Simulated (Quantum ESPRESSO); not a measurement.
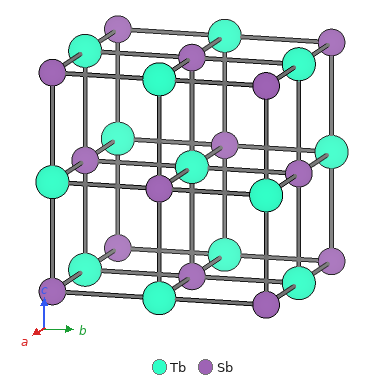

System: TbSb, space group Fm-3m (No. 225). The picture shows the conventional cell.

Input file:
```
&CONTROL
  calculation = 'scf'
  prefix = 'pwscf'
  outdir = './tmp'
  pseudo_dir = './pseudo'
  tprnfor = .true.
  tstress = .true.
  disk_io = 'nowf'
/
&SYSTEM
  ibrav = 0
  nat = 2
  ntyp = 2
  ecutwfc = 55
  ecutrho = 440
  nbnd = 28
  input_dft = 'pbesol'
  occupations = 'smearing'
  smearing = 'fd'
  degauss = 0.00367493
  nspin = 2
  starting_magnetization(1) = 0.3158
  starting_magnetization(2) = 0
/
&ELECTRONS
  conv_thr = 4d-10
  electron_maxstep = 120
  mixing_beta = 0.3
/
ATOMIC_SPECIES
Tb   158.9254 Tb.paw.z_19.atompaw.wentzcovitch.v1.2.upf
Sb   121.7600 sb_pbe_v1.4.uspp.F.UPF
CELL_PARAMETERS angstrom
   0.0000000000    3.0850000000    3.0850000000
   3.0850000000    0.0000000000    3.0850000000
   3.0850000000    3.0850000000    0.0000000000
ATOMIC_POSITIONS crystal
Tb     0.5000000000    0.5000000000    0.5000000000
Sb     0.0000000000    0.0000000000    0.0000000000
K_POINTS automatic
8 8 8 0 0 0
```

Launched with:
```bash
OMP_NUM_THREADS=1 mpirun -n 2 pw.x -nk 2 -in pw.in > pw.out
```

Computed with Quantum ESPRESSO 7.5: plane-wave DFT, collinear spins; energies at scaled volumes of the given cell, shape and fractions fixed, counted from the fit's minimum, third-order Birch-Murnaghan fit. Level: PBEsol, collinear spin.

- k mesh: 8×8×8
- occupations: Fermi–Dirac
- smearing width: 0.05 eV
- potentials: SSSP 1.3 efficiency PBE
- wave cutoff: 748.3 eV
- density cutoff: 5987 eV

What does the calculation give for the energy and pressure against volume? The volume takes the values 27.60, 28.19, 28.77, 29.36, 29.95, 30.54, 31.12 Å³/atom.

A third-order Birch–Murnaghan fit gives V0 = 28.72 Å³/atom, B0 = 57.6 GPa and B′ = 4.2. The energy is 8.40 meV/atom at volume 27.60 Å³/atom and 31.46 meV/atom at 31.12 Å³/atom; the lowest computed point is at volume 28.77 Å³/atom (0.02 meV/atom). The pressure falls from 2.41 GPa at volume 27.60 Å³/atom to −4.00 GPa at 31.12 Å³/atom, and changes sign near 28.70 Å³/atom.

| volume (Å³/atom) | energy (meV/atom) | pressure (GPa) |
| --- | --- | --- |
| 27.60 | 8.40 | 2.41 |
| 28.19 | 1.83 | 1.04 |
| 28.77 | 0.02 | −0.15 |
| 29.36 | 2.48 | −1.24 |
| 29.95 | 8.79 | −2.28 |
| 30.54 | 18.57 | −3.15 |
| 31.12 | 31.46 | −4.00 |

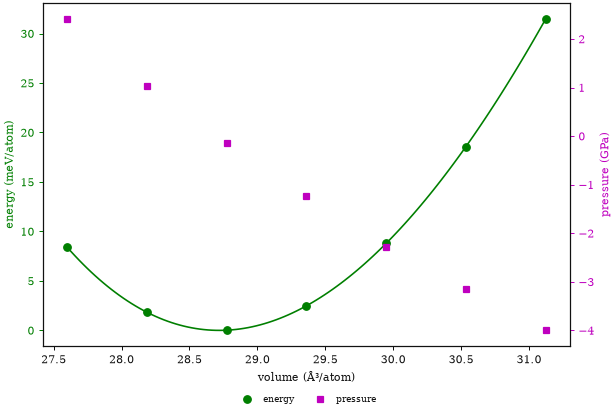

Keep in mind: may lie on a higher state; potentials made for another functional.

Timing: the PBEsol equation of state behind this (2 atoms in its input) took 16 min of wall time on 2 MPI ranks of Arm Neoverse V2. The host was shared with other jobs.
